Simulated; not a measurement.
S

```cif
data_structure
_symmetry_space_group_name_H-M 'P 1'
_symmetry_Int_Tables_number 1
_cell_length_a 12.9349
_cell_length_b 10.3659
_cell_length_c 8.5765
_cell_angle_alpha 90.000
_cell_angle_beta 106.195
_cell_angle_gamma 90.000
_cell_volume 1104.32
loop_
_atom_site_label
_atom_site_type_symbol
_atom_site_fract_x
_atom_site_fract_y
_atom_site_fract_z
_atom_site_occupancy
S1 S 0.33461 0.58373 0.14178 1
S2 S 0.83461 0.08373 0.14178 1
S3 S 0.29755 0.30125 0.81272 1
S4 S 0.79755 0.80125 0.81272 1
S5 S 0.20245 0.19875 0.18728 1
S6 S 0.70245 0.69875 0.18728 1
S7 S 0.16539 0.91627 0.85822 1
S8 S 0.66539 0.41627 0.85822 1
S9 S 0.07578 0.68742 0.56953 1
S10 S 0.57578 0.18742 0.56953 1
S11 S 0.07369 0.53771 0.72972 1
S12 S 0.57369 0.03771 0.72972 1
S13 S 0.33461 0.41627 0.64178 1
S14 S 0.83461 0.91627 0.64178 1
S15 S 0.07286 0.06424 0.72737 1
S16 S 0.57286 0.56424 0.72737 1
S17 S 0.20245 0.80125 0.68728 1
S18 S 0.70245 0.30125 0.68728 1
S19 S 0.16539 0.08373 0.35822 1
S20 S 0.66539 0.58373 0.35822 1
S21 S 0.42714 0.56424 0.77263 1
S22 S 0.92714 0.06424 0.77263 1
S23 S 0.07369 0.46229 0.22972 1
S24 S 0.57369 0.96229 0.22972 1
S25 S 0.07578 0.31258 0.06953 1
S26 S 0.57578 0.81258 0.06953 1
S27 S 0.42714 0.43576 0.27263 1
S28 S 0.92714 0.93576 0.27263 1
S29 S 0.42422 0.81258 0.43047 1
S30 S 0.92422 0.31258 0.43047 1
S31 S 0.07286 0.93576 0.22737 1
S32 S 0.57286 0.43576 0.22737 1
S33 S 0.29755 0.69875 0.31272 1
S34 S 0.79755 0.19875 0.31272 1
S35 S 0.42631 0.03771 0.77028 1
S36 S 0.92631 0.53771 0.77028 1
S37 S 0.42631 0.96229 0.27028 1
S38 S 0.92631 0.46229 0.27028 1
S39 S 0.42422 0.18742 0.93047 1
S40 S 0.92422 0.68742 0.93047 1
```

Space group C2/c; a cell that goes back to a database of computed crystals (as listed there, or changed since), not necessarily the ambient phase; not relaxed (largest force 0.3 eV/Å).

Computed with an electronic-structure code, DFT, PBE, plane-wave PAW, default files, scalar-relativistic.

> Predict the valence pseudo-density and electron localisation function between the atoms.

S–S (2.08 Å): the density is about 0.98 e/Å³ at the midpoint; the ELF peaks at about 0.80 between the atoms, as expected for localised, covalent bonding.

> Metal or insulator at this level of theory?

It is gapped, with a Kohn–Sham gap of 2.0 eV on the k-point mesh, an upper bound to the gap of this method.

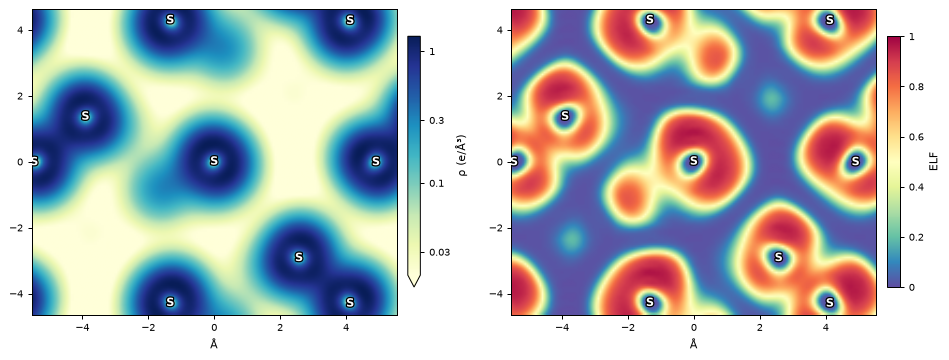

Computed valence pseudo-density and electron localisation function on the (100) plane of the conventional cell, in this order. 

Core electrons are frozen (PAW), and the valence fields are smoothed inside the atomic spheres.

Cost: the run behind this (20 atoms in its input) took 2.1 min on one thread of Arm Neoverse V1, with a peak memory of 1.1 GiB. Launch command: `dft run input.yaml --threads 1 --pin off --max-ram 2560MiB --backend cpu --events-out ev --progress --plain --runs-dir out`. The host was shared with other jobs. The program was a development build.
